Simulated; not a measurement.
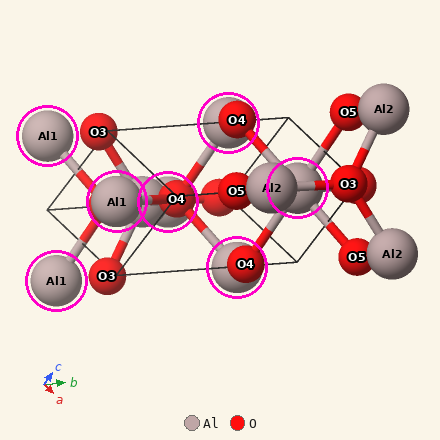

Two computed energy maps of cells of Al₂O₃. The picture above is the structure of the first map.

Map 1

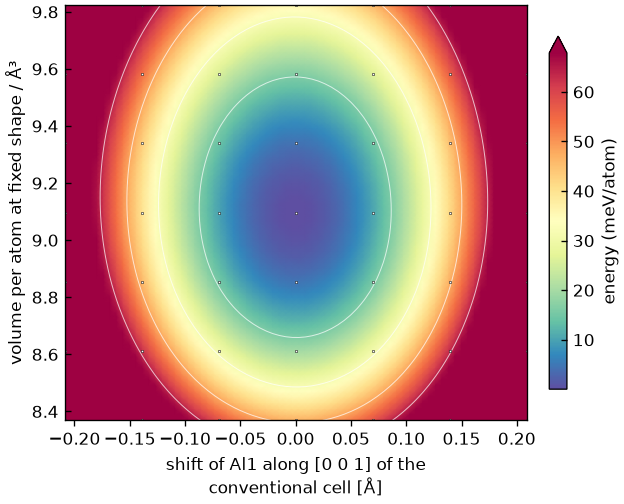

Al2O3 (R3m, No. 160; 5 atoms in the cell). The energy is mapped over a free internal coordinate and the cell. First axis: shift of Al1 along [0 0 1] of the conventional cell, Cartesian (0 0 −1), its symmetry partners moved as symmetry demands (measured in the relaxed cell). Second axis: volume per atom at fixed shape. Nothing is relaxed (all other coordinates fixed). Grid: 7 × 7 points. Points are written as (first, second). All energies are given in meV/atom relative to the lowest grid point. Level of theory: DFT PBEsol, scalar-relativistic, plane waves, PAW. Settings: cutoff 520 eV, k-mesh 9×9×9, gaussian smearing 0.05 eV, no spin polarisation.

In the figure: a smooth colour map with a few white contour lines, dots at the grid points, one colour for all values above the top of the scale. Between grid points the surface is interpolated.

Map 2

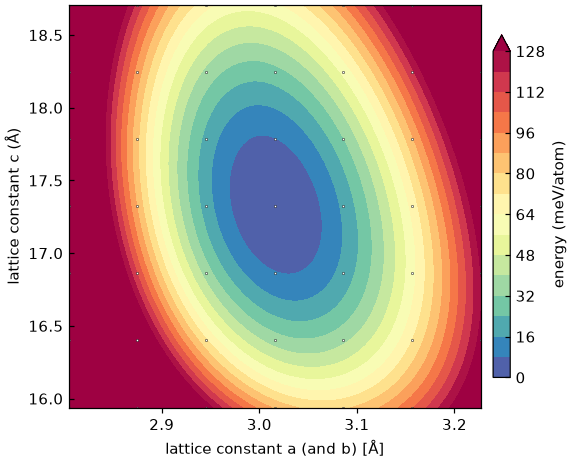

Al₂O₃ (R3m, No. 160; 5 atoms in the cell). The energy is mapped over the lattice constants a and c of the conventional cell. The first coordinate is: lattice constant a (and b); the second: lattice constant c. Nothing is relaxed (fractional coordinates fixed). Grid: 7 × 7 points. Points are written as (first, second). Energies are in meV/atom, from the lowest grid point. Computed with DFT PBEsol, scalar-relativistic, plane waves, PAW. Settings: cutoff 520 eV, k-mesh 9×9×9, gaussian smearing 0.05 eV, no spin polarisation.

Drawn: filled contours, dots at the grid points, one colour for all values above the top of the scale. Between grid points the surface is interpolated.

### Summarise the maps one by one.

Map 1: The lowest grid point is at (0.000 Å, 9.097 Å³). It is the only kind of minimum in the scanned range. The highest grid point, (0.209 Å, 8.369 Å³), lies 146 meV/atom above the lowest. Round the minimum the two coordinates are nearly uncoupled. The gap on the k-mesh is 4.1 eV at the lowest point and runs from 3.0 to 4.8 eV over the map.
Map 2: The lowest grid point is at (3.016 Å, 17.32 Å). No other kind of well shows on this grid. The highest grid point, (2.805 Å, 15.94 Å), lies 383 meV/atom above the lowest. Round the minimum the valley is somewhat tilted: raising lattice constant a (and b) shifts the best value of lattice constant c downwards (coupling k₁₂/√(k₁₁k₂₂) about 0.3). The gap on the k-mesh is 4.1 eV at the lowest point and runs from 2.4 to 6.1 eV over the map.

### Maps 1, 2 start from a relaxed reference structure. Do they show a way to lower its energy?

No. In each of them the reference is the lowest point, within the accuracy of the grid, so it is stable against the distortions scanned (other distortions weren't tried).

Of two timed runs behind this (inputs of 5 atoms), the shorter needed 3.9 min of wall time and the longer 4.3 min, on one thread of Intel Xeon 6975P-C (Granite Rapids). Launch command: `dft run input.yaml --threads 1 --pin off --max-ram 2048MiB --backend cpu --events-out ev --progress --plain --runs-dir out`. The hosts were shared, and the program was a development build.
